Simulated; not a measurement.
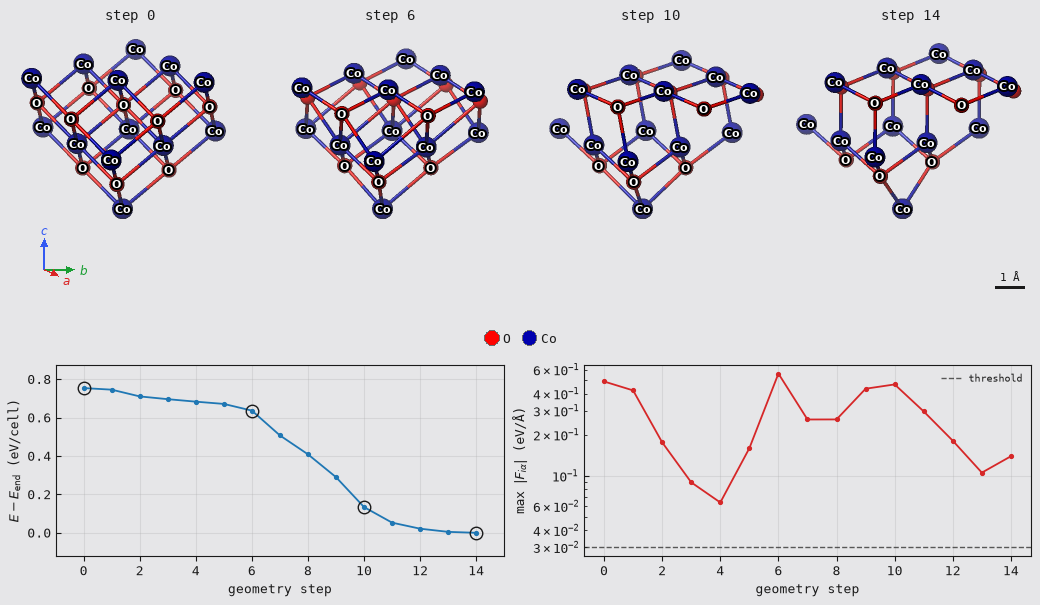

Frames of a constrained relaxation of a slab of composition CoO (cut from the I4/mmm phase), marked on the history of the run. Style: ball-and-stick. Shown: the atoms within 4.2 Å of the atom that moves most (axes of the 3 × 3 repeat of the cell, outlined in the plane, without the vacuum), slightly off an axis.

Case: clean slab, lower half held. The slab is the (1 0 1) face of CoO. 4 atoms are held fixed.

Theory: DFT PBE, scalar-relativistic, plane waves, PAW. Settings: plane-wave cutoff 420 eV; k-point mesh 11 × 11 × 1; occupations gaussian; smearing width 0.1 eV; collinear spin; dipole correction; atoms relaxed in a fixed cell; force threshold 0.03 eV/Å; at most 70 steps.

**What happens along the run?**

The run was cut off at its time limit before the relaxation converged, so the last structure is only a point on the way. The atom that moves furthest is an O atom (1.24 Å at 56° to the normal (+c side)). By element the largest moves are O 1.24 Å, Co 1.01 Å. The cell doesn't change. Near-neighbour distances that change, for instance: Co–O 2.133 → 3.564 Å, Co–O 2.107 → 2.811 Å, Co–O 2.133 → 1.809 Å, Co–O 2.107 → 1.811 Å. Near contacts open, among them: Co–O (2.11 → 2.81 Å), Co–O (2.13 → 3.56 Å). Among the angles between lasting bonds that change: Co–O–Co 180.0° → 106.1°, Co–O–Co 90.0° → 112.9°, O–Co–O 90.0° → 112.9°. Over 14 geometry steps the energy falls by 0.754 eV per cell of the calculation. Largest force component left free by the constraints: 0.49 eV/Å at the start, 0.14 eV/Å at the end. From step 0 to 6: O and Co atoms move most (0.52 Å), energy −0.117 eV per cell of the calculation. From step 6 to 10: an O atom moves most (0.76 Å), energy −0.502 eV per cell of the calculation. From step 10 to 14: O and Co atoms move most (0.59 Å), energy −0.134 eV per cell of the calculation.

```csv
step,"E − E(0), meV/atom","largest force component, eV/Å"
0,0.00,0.4917
1,-1.04,0.4229
2,-5.44,0.1760
3,-7.23,0.0897
4,-8.85,0.0639
5,-10.32,0.1596
6,-14.69,0.5618
7,-30.83,0.2590
8,-43.14,0.2593
9,-58.00,0.4352
10,-77.50,0.4679
11,-87.63,0.2967
12,-91.56,0.1810
13,-93.62,0.1057
14,-94.24,0.1393
```
